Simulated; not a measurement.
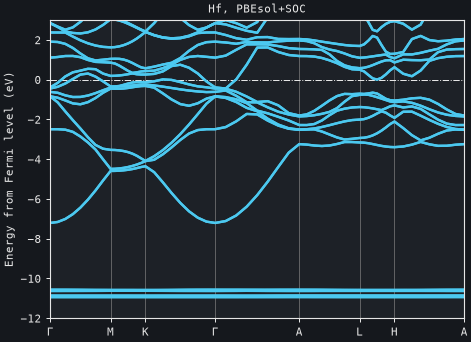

Write a caption that states what the plot shows.

Band structure of Hf, space group P6/mmm, 3 atoms in the cell (a = 4.962 Å, c = 3.086 Å (hexagonal axes)). Method: PBEsol, all-electron LAPW, relativistic spinors, spin-orbit coupling, no magnetisation, 4×4×7 k mesh, Fermi-Dirac smearing of 0.05 eV. Energies are counted from the Fermi level. The path runs straight from each named point to the next.

A metal: bands cross the Fermi level along this path. At A the nearest levels lie 1.80 eV below and 1.19 eV above the Fermi level.

The k mesh is coarse (spacing up to 0.37 Å⁻¹), so the values aren't converged. The cell is at −3 GPa in this functional. This isn't the form of Hf at room conditions, which is hcp. Bands are joined in order of energy, so crossings between the computed points show as kinks or gaps.

Timing: the PBEsol band structure with spin-orbit coupling behind this (3 atoms in its input) needed 3 min of wall time on 2 threads of Arm Neoverse V2, with a peak memory of 0.76 GiB. The host was shared, so the time is rough. The program was a development build.
